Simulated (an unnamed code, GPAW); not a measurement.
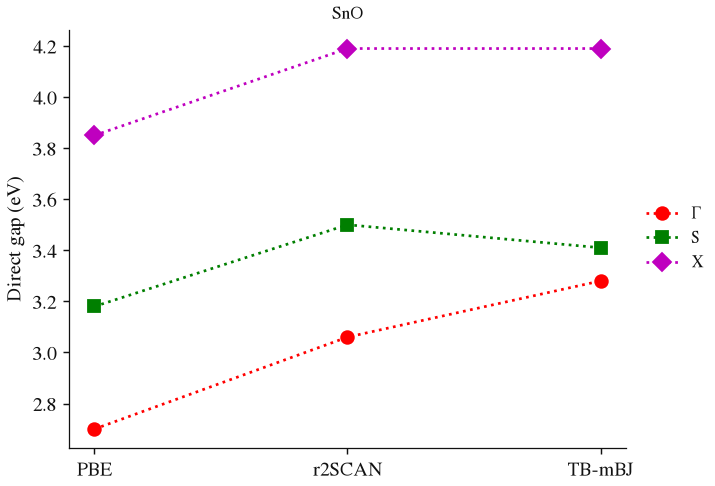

Direct gap at each named k point, by several methods on one cell of SnO, space group Pmn2_1 (No. 31), 4 atoms in the cell; a = 3.36 Å, b = 5.67 Å, c = 4.22 Å, α = 90.00°, β = 90.00°, γ = 90.00°. All runs are without spin-orbit coupling and carry no moments. In reduced coordinates of the cell that was run, S is (−0.5, 0, −0.5) and X is (−0.5, 0, 0). The smallest gap is indirect or lies off these points.

| method | program | Γ (eV) | S (eV) | X (eV) |
| --- | --- | --- | --- | --- |
| PBE | unnamed code | 2.70 | 3.18 | 3.85 |
| r2SCAN | unnamed-code LAPW | 3.06 | 3.50 | 4.19 |
| TB-mBJ | GPAW | 3.28 | 3.41 | 4.19 |

Question: One method is left out: HSE06. Predict its row. It was run as: HSE06, unnamed-code PAW, 6×4×4 k mesh, 420 eV cutoff, Fermi-Dirac smearing of 0.05 eV (unnamed code).

Answer: Exact exchange opens the gap over the semilocal values shown, the highest of which is 3.28 eV (TB-mBJ) at Γ. HSE06 gives 3.57 eV at Γ, 3.97 eV at S and 4.70 eV at X, which is +0.87 eV from PBE at Γ.

Question: Does HSE06 open these direct gaps by one amount over PBE?

Answer: The shifts are +0.87 eV at Γ, +0.79 eV at S and +0.85 eV at X, and at points that aren't plotted +1.19 eV (Y): over the named points that both runs hold, a spread of 0.40 eV on a mean of 0.92 eV, so one shift doesn't describe them.

Question: How do the methods rank at Γ?

Answer: From low to high: PBE 2.70, r2SCAN 3.06, TB-mBJ 3.28, HSE06 3.57 eV.

Settings. PBE: unnamed-code PAW, 8×5×6 k mesh, 420 eV cutoff, Fermi-Dirac smearing of 0.05 eV (unnamed code). r2SCAN: all-electron LAPW, 8×5×6 k mesh, Fermi-Dirac smearing of 0.05 eV (unnamed code). TB-mBJ: GPAW PAW data sets for LDA (gpaw-data 1.2.1), 6×4×4 k mesh, 800 eV cutoff, Fermi-Dirac smearing of 0.05 eV (GPAW).

These are four of the 8 methods that were run on this cell. The runs come from different programs and meshes, which adds differences of its own. The usual form of SnO is litharge (tetragonal). LDA, GGA and most meta-GGA functionals understate gaps. TB-mBJ and HSE06: the PAW data sets were made with another functional. TB-mBJ: this is a model potential built to give gaps, with no total energy. HSE06: the k mesh is thin for exact exchange. Over all k points computed the smallest gap is 1.50 eV in PBE (mesh alone), 1.69 eV in r2SCAN, 2.07 eV in TB-mBJ (mesh alone) and 2.09 eV in HSE06, and a mesh with an odd division can miss a smaller one. In reduced coordinates of the cell that was run, Y is (0, 0, −0.5).

Wall time of the runs with 4 atoms in the input: PBE single point in the unnamed code, 3.7 s on 2 threads; r2SCAN band structure in the unnamed code, 43 s on 2 threads; HSE06 band structure in the unnamed code, 80 s on one NVIDIA H100 GPU, with 2 threads. They ran on 2 threads of various AMD EPYC, Arm Neoverse and Intel Xeon processors, plus one NVIDIA H100 GPU for one of the runs. The times give a sense of scale, and aren't a controlled comparison. The hosts were shared, so the times are rough. The unnamed code was a development build.
